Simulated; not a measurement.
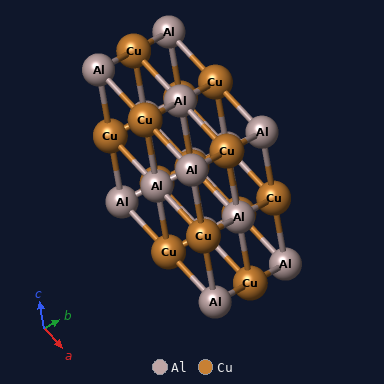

System: AlCu, space group Pm-3m (No. 221). The picture shows the cell.

Structure:
```
CELL_PARAMETERS angstrom
-2.95600 2.95600 2.95600
2.95600 -2.95600 2.95600
2.95600 2.95600 -2.95600
ATOMIC_POSITIONS crystal
Al 0.50000 0.50000 0.00000
Al 0.00000 0.00000 0.00000
Al 0.00000 0.50000 0.50000
Al 0.50000 0.00000 0.50000
Cu 0.50000 0.50000 0.50000
Cu 0.00000 0.00000 0.50000
Cu 0.00000 0.50000 0.00000
Cu 0.50000 0.00000 0.00000
```

How it was computed, with an electronic-structure code: one atom of a crystal moved along a line, all else fixed, by plane-wave density functional theory with PAW datasets, free energies less that of the undisturbed cell; scalar-relativistic. Level: PBEsol, no spin polarisation.

- wave cutoff: 420 eV
- k mesh: 14×14×14
- occupations: Gaussian
- smearing width: 0.15 eV
- k shift: (0, 0, 0) (mesh steps)
- start: relaxed
- moved atom: 1
- direction: (0.7071, 0.7071, 0) (Cartesian unit vector)

Describe the result: the energy change and force along the direction (sum over moved atoms) against displacement. The displacement takes the values −0.6, −0.2, 0.0, 0.4 Å.

The energy rises on both sides of the starting structure, which is therefore the lowest of these points. The energy change is 1.46 eV/cell at displacement −0.6 Å and 0.59 eV/cell at 0.4 Å; the lowest computed point is at displacement 0.0 Å (0.00 eV/cell), and no other minimum shows. The force along the direction (sum over moved atoms) falls from 5.66 eV/Å at displacement −0.6 Å to −3.18 eV/Å at 0.4 Å, and changes sign near 0.0 Å.

```tsv
displacement (Å)	energy change (eV/cell)	force along the direction (sum over moved atoms) (eV/Å)
-0.6	1.46	5.66
-0.2	0.14	1.40
0.0	0.00	0.00
0.4	0.59	-3.18
```

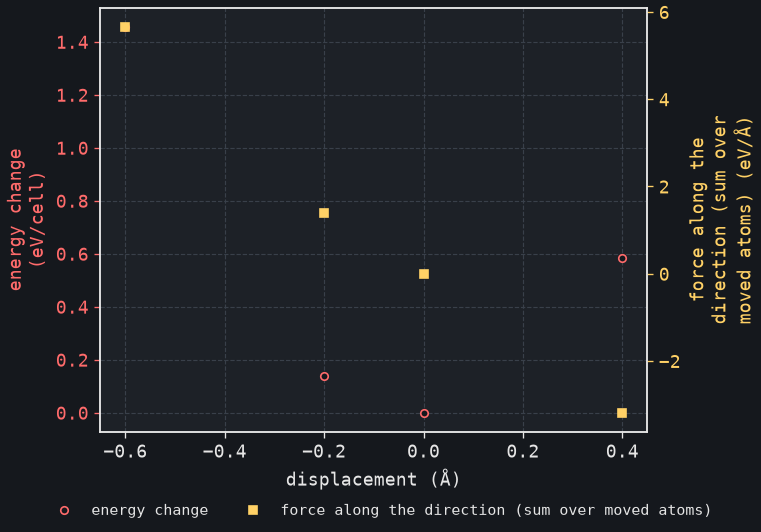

Time and hardware: 4 of the runs behind this (PBEsol single point; inputs of 8 atoms) took 42 to 69 s of wall time each, on 1 to 2 threads of AMD EPYC (Zen 3) or AMD EPYC 9R45 (Zen 5). Launch command of the longest: `dft run input.yaml --threads 1 --pin off --max-ram 2560MiB --backend cpu --events-out ev --progress --plain --runs-dir out`. The hosts were shared, so the times are rough. The program was a development build.
